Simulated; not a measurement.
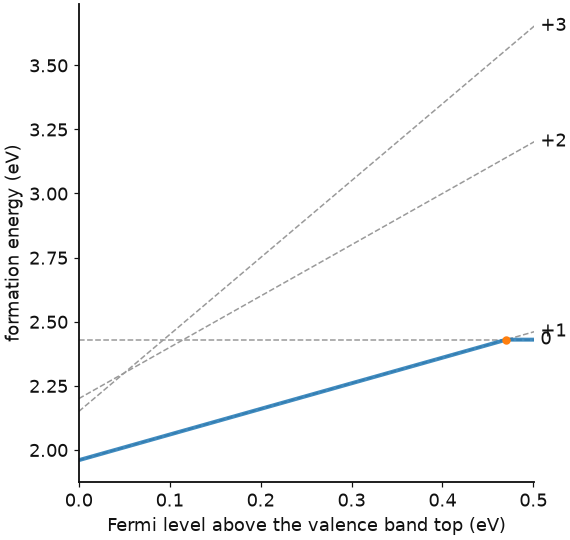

The figure shows the formation energy of each charge state against the Fermi level for vacancy (removed P) in InP. The thick line follows the lowest charge state; the axis spans the host's computed gap.

Starting cell:
```
CELL_PARAMETERS angstrom
4.20630 0.00000 0.00000
-2.10310 3.64270 0.00000
0.00000 0.00000 6.90510
ATOMIC_POSITIONS crystal
In 0.66667 0.33333 0.50020
In 0.33333 0.66667 0.00020
P 0.66667 0.33333 0.87480
P 0.33333 0.66667 0.37480
```

Computed with an electronic-structure code: charge states of a point defect in a periodic supercell, each relaxed, energies over the elements' standard states with the Fermi level at the host's valence band top, point-charge and potential alignment terms added, no band filling term, levels over that top; plane waves with PAW datasets; energies extrapolated to zero smearing. Level: PBE, allowed.

```json
{"setting": "host atoms in supercell", "value": "36"}
{"setting": "wave cutoff", "value": "420 eV"}
{"setting": "k mesh", "value": "2×2×2"}
{"setting": "occupations", "value": "Gaussian"}
{"setting": "smearing width", "value": "0.01 eV"}
{"setting": "k shift", "value": "(0.5, 0.5, 0.5) (mesh steps)"}
{"setting": "start displacement", "value": "0.05 Å"}
{"setting": "defect kind", "value": "vacancy"}
{"setting": "removed element", "value": "P"}
{"setting": "defect place", "value": "(0.6667, 0.3333, 0.8748) (fraction of the host cell vector)"}
{"setting": "host gap", "value": "0.501 eV"}
{"setting": "static dielectric xx yy zz", "value": "(13.9, 13.9, 14.91)"}
```

**Where do the charge transition levels lie?**

The stable charge changes at 0.47 eV (+1/0) above the valence band top.

**Which charge is stable in p-type, intrinsic and n-type conditions?**

Of the charges run, the lowest is +1 at the valence band top, +1 at mid-gap and 0 at the conduction band bottom, 0.50 eV higher.

**What is the formation energy at mid-gap?**

With the Fermi level at mid-gap the formation energy is 2.2 eV against the elements' standard states.

Keep in mind: charged cell in a neutralising background; coarse k mesh; fractional moment from partly filled bands; narrow smearing for a metal; potential alignment in doubt; random start near the defect, other minima possible; small supercell.

Wall-clock times: PBE single point (36 atoms), 18 s on 4 threads of Intel Xeon Platinum 8175M (Skylake/Cascade Lake); PBE relaxation (4 runs, 35 atoms), 71 s to 6.3 min each on 4 threads of AMD EPYC 9R45 (Zen 5). Launch command: `dft run input.yaml --threads 4 --pin off --max-ram 10240MiB --backend cpu --events-out ev --progress --plain --runs-dir out`. Each time covers all that its run computed. The machines were shared, and the program was a development build.
